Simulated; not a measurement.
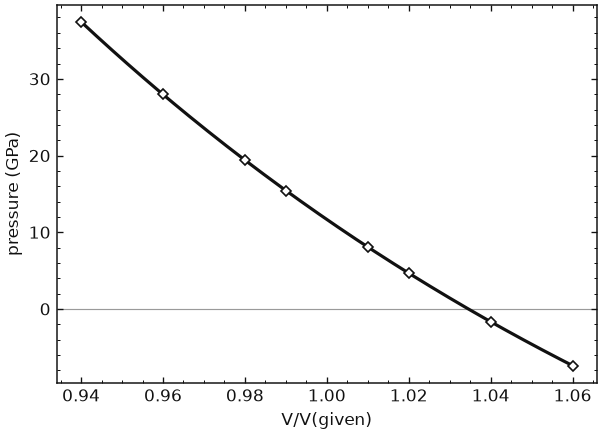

The picture above shows the pressure against V/V(given).

Method: periodic Kohn-Sham DFT of a crystal at fixed atoms, scaled to the stated factor times the given cell; pressure positive in compression, energy less spherical unpolarised free atoms. Level: PBEsol.

Question: For which of these solids was it computed?
A. CdTe, P3_121 (No. 152), 32.4 Å³/atom
B. NbC, Fm-3m (No. 225), 10.6 Å³/atom
C. W, Fm-3m (No. 225), 16.7 Å³/atom

Answer: B, NbC: pressure from −7.4 GPa to 37.4 GPa. The others give: CdTe, pressure from −4.344 GPa to −1.151 GPa; W, pressure from −25.4 GPa to 5.0 GPa.

For CdTe, limits of the calculation: field gradient without spin-orbit coupling on heavy atoms; no gap: field gradients move with the k mesh; no spin-orbit coupling on heavy atoms; the volumes run don't bracket the minimum of the energy, so any equilibrium value is extrapolated; the atomic fractions, and in a volume scan the shape, are frozen while scaling, which makes layered, chain and framework solids too stiff.

For NbC, limits of the calculation: PAW files made with PBE.

For W, limits of the calculation: PAW files made with PBE; no spin-orbit coupling on heavy atoms.

Cost: 20 timed runs behind this needed 2 to 27 s of wall time each (median 2.9 s), on 1 to 2 threads of Intel Xeon Platinum 8488C (Sapphire Rapids). Launch command of the longest: `dft run input.yaml --threads 2 --pin off --max-ram 8192MiB --backend cpu --events-out ev --progress --plain --runs-dir out`. The hosts were shared, so the times are rough. The program was a development build.
